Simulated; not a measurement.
## Energy of PtTe along a strain of the cell

System: PtTe (R-3m, 4 atoms in the cell).
Method: DFT PBEsol, scalar-relativistic, plane waves, PAW, PAW set soft_1, no spin polarisation.

The 5 runs differ only in the geometry, by a strain of the cell at fixed fractional positions. Against run 3, the strain is εzz = η. The structure derives from an entry of the Crystallography Open Database.

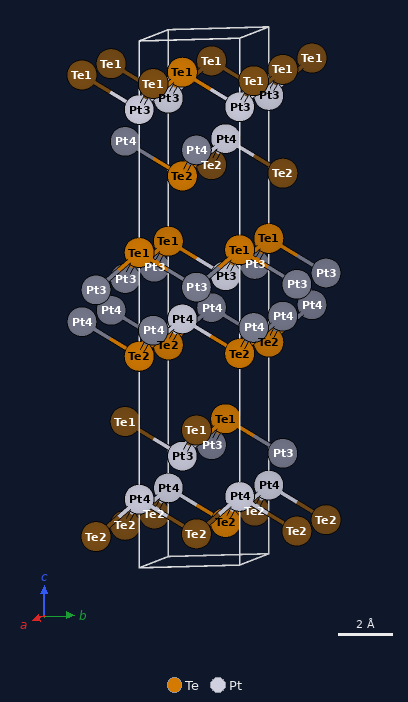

Figure 1. The structure of run 3 (ball-and-stick view of the cell 3 times as large as that of the calculation, set on its symmetry axes, seen slightly off an axis; neighbours outside the cell are drawn fainter; atoms are numbered from 1 in the order of the input). An atom can appear more than once, as a periodic image.

**Input of run 3**
```yaml
crystal:
  lattice:
    - [1.9323, 1.1156139252, 6.6114628326]
    - [-1.9323, 1.1156139252, 6.6114628326]
    - [0.0, -2.2312278503, 6.6114628326]
  atoms:
    - { symbol: Te, position: [0.5984717212, 0.5984717212, 0.5984717212] }
    - { symbol: Te, position: [0.4015282788, 0.4015282788, 0.4015282788] }
    - { symbol: Pt, position: [0.869823868, 0.869823868, 0.869823868] }
    - { symbol: Pt, position: [0.130176132, 0.130176132, 0.130176132] }
basis:
  ecutwfc: 420
kpoints:
  mp_grid: { grid: [12, 12, 12] }
hamiltonian:
  xc: pbesol
  pseudopotentials: { kind: paw, paw: { folder: soft_1 } }
scf:
  occupations: { method: gaussian, width: 0.15 }
output:
  forces: true
  stress: true
  eigenvalues: true
```

Command:
```bash
dft run input.yaml --threads 2 --pin off --max-ram 4096MiB --backend cpu --events-out ev --progress --plain --runs-dir out
```

Run 4 differs from it as follows:
```diff
-    - [1.9323, 1.1156139252, 6.6114628326]
-    - [-1.9323, 1.1156139252, 6.6114628326]
-    - [0.0, -2.2312278503, 6.6114628326]
+    - [1.9323, 1.1156139252, 6.7767333333]
+    - [-1.9323, 1.1156139252, 6.7767333333]
+    - [0.0, -2.2312278503, 6.7767333333]
```

**Results, with one run withheld**

```csv
run,strain parameter η (%),"free energy per atom, from the lowest run given (meV)",pressure (GPa)
1,−4.9998,84.43,16.61
2,−2.5001,43.82,12.28
3,0.0000,17.29,8.46
4,2.4998,?,?
5,5.0000,0.00,2.09
```

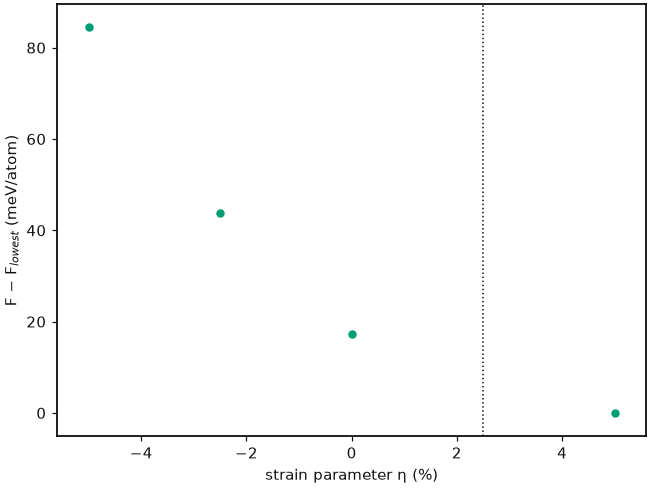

Figure 2. Free energy per atom of the runs given; the dotted line marks run 4.

Fit the runs given and predict run 4.

A quadratic polynomial in the coordinate, fitted to the 4 runs given, misses them by at most 0.47 meV per atom. With x = η + 0.6250, it reads F = 22.592 − 9.6809 x + 1.0089 x² (meV per atom). At run 4 it gives 2.19 meV per atom, and the run itself gives 3.17. The fit has its minimum at η = 4.1728 %.

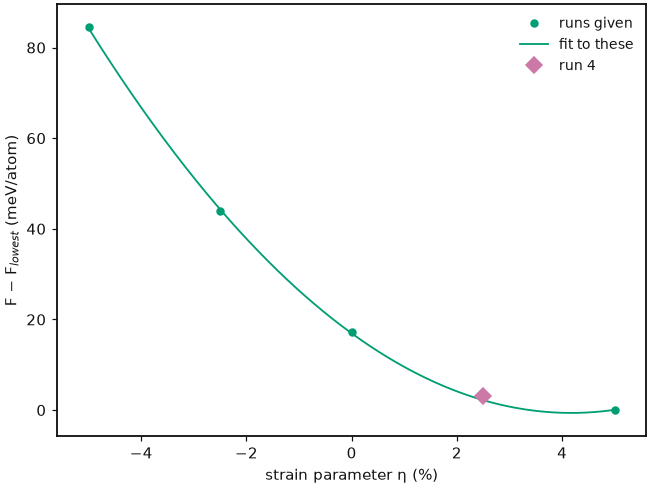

Figure 3. The fit and the withheld run.

**Output, shortened to warnings, some set-up lines, iterations and results (run 4)**
```
Warning: [file] the record states the generating functional pbe (its physics header spells it `PBE`), which answers neither for hamiltonian.xc's functional nor for the pbesol family's — results may be inconsistent (PPs are generated against a specific XC)
Warning: [file] the record states the generating functional pbe (its physics header spells it `PBE`), which answers neither for hamiltonian.xc's functional nor for the pbesol family's — results may be inconsistent (PPs are generated against a specific XC)
Basis set: ecut = 420 eV, 1709 PW (Γ), FFT grids on a1−a3, a2−a3, a3, exchange–correlation on 54×54×96 points (8 copies of the dense FFT grid, shifted against one another)
Symmetry: 12 space group operations
k-points: 189 of 1728
Initial density: superposition of atomic densities (chi_scale 0.1, normalization cell, long waves kept (reshape's long-wave potential 0.07 eV rms))
[...]
SCF iter   1: F=—  HF=-38576.727799 eV  |F-HF|=—  |Δ(HF+E_count)|=         —  Δρ=7.99e-2  dr2=7.63e0  ethr=3.10e-3  ⟨swp⟩=8.0  Hψ=33227  notcnv=0  defer=2
SCF iter   2: F=—  HF=-38575.578859 eV  |F-HF|=—  |Δ(HF+E_count)|=    1.15e0  Δρ=3.84e-2  dr2=1.85e0  ethr=3.10e-3  ⟨swp⟩=2.0  Hψ=12116  notcnv=0  defer=366
SCF iter   3: F=—  HF=-38575.266095 eV  |F-HF|=—  |Δ(HF+E_count)|=   3.13e-1  Δρ=5.32e-3  dr2=2.94e-2  ethr=2.72e-3  ⟨swp⟩=2.0  Hψ=10547  notcnv=0  defer=367
SCF iter   4: F=—  HF=-38575.265038 eV  |F-HF|=—  |Δ(HF+E_count)|=   1.06e-3  Δρ=6.67e-4  dr2=8.10e-4  ethr=4.33e-5  ⟨swp⟩=2.9  Hψ=15522  notcnv=0  defer=363
SCF iter   5: F=—  HF=-38575.265029 eV  |F-HF|=—  |Δ(HF+E_count)|=   8.49e-6  Δρ=2.14e-4  dr2=1.36e-4  ethr=1.19e-6  ⟨swp⟩=2.7  Hψ=12315  notcnv=0  defer=363
SCF iter   6: F=—  HF=-38575.265009 eV  |F-HF|=—  |Δ(HF+E_count)|=   2.00e-5  Δρ=8.75e-5  dr2=2.87e-5  ethr=2.01e-7  ⟨swp⟩=2.8  Hψ=12330  notcnv=0  defer=363
SCF iter   7: F=—  HF=-38575.265006 eV  |F-HF|=—  |Δ(HF+E_count)|=   3.39e-6  Δρ=4.13e-5  dr2=3.24e-6  ethr=4.23e-8  ⟨swp⟩=2.2  Hψ=9940  notcnv=0  defer=363
SCF iter   8: F=—  HF=-38575.265006 eV  |F-HF|=—  |Δ(HF+E_count)|=   2.96e-7  Δρ=1.20e-5  dr2=1.64e-7  ethr=4.76e-9  ⟨swp⟩=2.0  Hψ=9969  notcnv=0  defer=363
SCF iter   9: F=-38575.265006 eV  HF=-38575.265006 eV  |F-HF|=1.72e-9  |Δ(HF+E_count)|=   8.71e-8  Δρ=3.34e-6  dr2=9.16e-9  ethr=1.47e-10  ⟨swp⟩=11.7  Hψ=34909  notcnv=0
SCF 1 converged in 9 iterations: F = -38575.265006 eV  dr2 = 9.16e-9
SCF converged after 9 iterations
Free energy (F): -38575.265006 eV
Harris-Foulkes:  -38575.265006 eV  (|F-HF|=1.72e-9)
Internal energy: -38575.243640 eV  (E = F + TS)
E sigma→0 (E₀):  -38575.254323 eV
Entropy (-TS):   -0.021366 eV (-5.342 meV/atom)
Fermi energy:    15.114875 eV
--- Per-component energies (eV) ---
  E_band       = -894.919309
  E_kinetic    = 1546.237049
  E_local      = -7610.748073  (includes V_loc(G=0)·N_el)
  E_nonlocal   = 550.316292
  E_hartree    = 3401.505705
  E_xc         = -708.570458
  E_vxc        = -750.251210  (∫ρ·V_xc dr)
  E_paw        = -27879.496738  (= ΣΔE_a)
  E_vpaw       = -1433.493023  (= ΣTr[D̂ρ^β])
  E_aug_tail   = 0.002445  (compensation charges beyond the density's cutoff)
  E_ewald      = -7875.813547
  E_core_change = 1.323685  (= ΣΔE_core)
  E_smearing   = -0.021366  (= −TS)
  E_closure    = 0.000000  (closes the sum)
  Σ components = -38575.265006   (vs F -38575.265006, Δ=0.00e0)
--- Forces (eV/Å), atoms counted from 1 ---
  atom   1  Te     0.00000000     0.00000000     0.41422410
  atom   2  Te     0.00000000    -0.00000000    -0.41422410
  atom   3  Pt     0.00000000    -0.00000000    -0.06170600
  atom   4  Pt     0.00000000     0.00000000     0.06170600
  max |Σ_I F_I| component: 6.94e-18 eV/Å
--- Stress (GPa, compression-positive) ---
        6.359981      -0.000000       0.000000
        0.000000       6.359981      -0.000000
        0.000000      -0.000000       2.524783
  P = ⅓ Tr σ = 5.0816 GPa (50.816 kbar)
```

The program warns: the PAW datasets were made with another functional. Spin–orbit coupling is left out, which matters for Pt.

Cost: 5 timed runs behind this (PBEsol single point; inputs of 4 atoms) took 32 to 34 s of wall time each (median 33 s), on 2 threads of Arm Neoverse N1. The hosts were shared, so the times are rough. The program was a development build.
